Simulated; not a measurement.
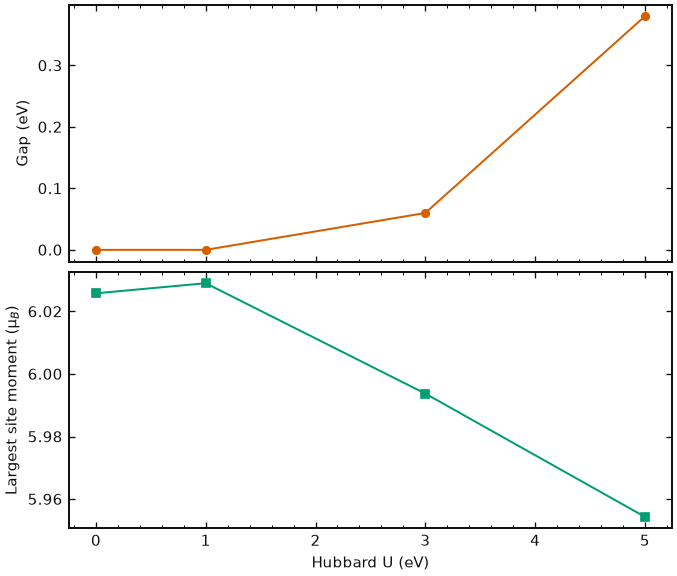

Band gap on the k mesh and largest site moment against U.

System: EuCuO₂, space group R-3m, 4 atoms in the primitive cell; a = 3.630 Å, c = 17.070 Å (hexagonal axes). A Hubbard U on Eu f is varied; the state is ferromagnetic throughout. Computed with an electronic-structure code: LDA, built-in PAW set, collinear spin, no spin-orbit coupling, 9×9×9 k mesh, 420 eV cutoff.

> What does U do to the gap and the moment?

At U = 0 eV there is no gap on the mesh; one opens between U = 1 and 3 eV and reaches 0.38 eV at U = 5 eV. The largest site moment falls from 6.03 to 5.95 μB.

| U (eV) | gap (eV) | moment (μB) |
| --- | --- | --- |
| 0 | none | 6.03 |
| 1 | none | 6.03 |
| 3 | 0.06 | 5.99 |
| 5 | 0.38 | 5.95 |

The open f shell may have settled in a state that isn't the lowest. Spin-orbit coupling is left out, which matters for Eu. The PAW data sets were made with another functional. Semilocal functionals put the empty 4f levels of Eu too low. The size of a U depends on the program's projectors, so values don't carry over to other programs.

Timing: 4 timed runs behind this (inputs of 4 atoms) needed 22 to 83 s of wall time each, on 2 threads of Arm Neoverse V2. Launch command: `dft run input.yaml --threads 2 --pin off --max-ram 6144MiB --backend cpu --events-out ev --progress --plain --runs-dir out`. The hosts were shared, and the program was a development build.
